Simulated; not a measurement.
Cu

The calculation's input:

```
crystal:
  lattice:
    - [-2.88558664, -2.88558664, 2.7521629]
    - [2.88558664, 2.88558664, 2.7521629]
    - [-2.88558664, 2.88558664, -2.7521629]
  atoms:
    - { symbol: Cu, position: [0.5, 0.0, 0.5] }
    - { symbol: Cu, position: [0.0, 0.0, 0.5] }
    - { symbol: Cu, position: [0.5, 0.0, 0.0] }
    - { symbol: Cu, position: [0.0, 0.0, 0.0] }
    - { symbol: Cu, position: [0.5, 0.5, 0.5] }
    - { symbol: Cu, position: [0.0, 0.5, 0.5] }
    - { symbol: Cu, position: [0.5, 0.5, 0.0] }
    - { symbol: Cu, position: [0.0, 0.5, 0.0] }
basis:
  ecutwfc: 500
kpoints:
  mp_grid: { grid: [12, 12, 12] }
hamiltonian:
  xc: r2scan
scf:
  occupations: { method: gaussian, width: 0.15 }
output:
  forces: true
  stress: true
  eigenvalues: true
  write_density: true
  write_potential: true
  elf: true
  volumetric_format: npy
```

Launched as:

```sh
dft run input.yaml --threads 2 --pin off --max-ram 5120MiB --backend cpu --events-out ev --progress --plain --runs-dir out
```

Space group I4/mmm; a structure from a database of computed crystals, not necessarily the ambient phase; computed without spin polarisation.

These are results of an electronic-structure code, DFT r2SCAN, scalar-relativistic, plane waves, PAW, not measurements.

**What can the converged valence pseudo-density and electron localisation function tell about the bonding?**

Cu–Cu (2.46 Å): ρ is about 0.31 e/Å³ halfway; the ELF is about 0.20 at the midpoint (no localised pair shows between them).
Cu–Cu (2.75 Å): ρ is about 0.22 e/Å³ halfway; the ELF is about 0.25 at the midpoint; no localised pair shows between them.

**Does the calculation make it a metal, or give it a gap?**

It has no gap at the Fermi level in this calculation.

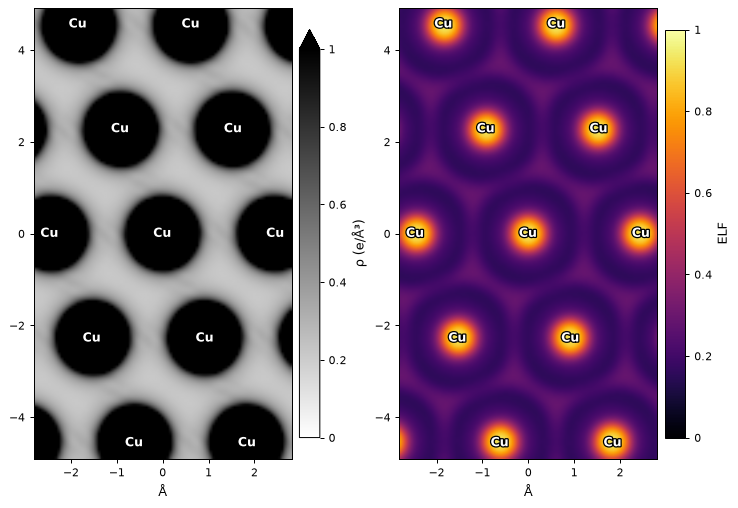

Computed valence pseudo-density and electron localisation function on the (001) plane of the calculation cell, in this order. 

A run of the r2SCAN single point behind this (8 atoms in its input) took 68 s (wall time) on 2 threads of virtual AMD Turin (Zen 5), with a peak memory of 1.4 GiB. The host was shared, so the time is rough. The program was a development build.
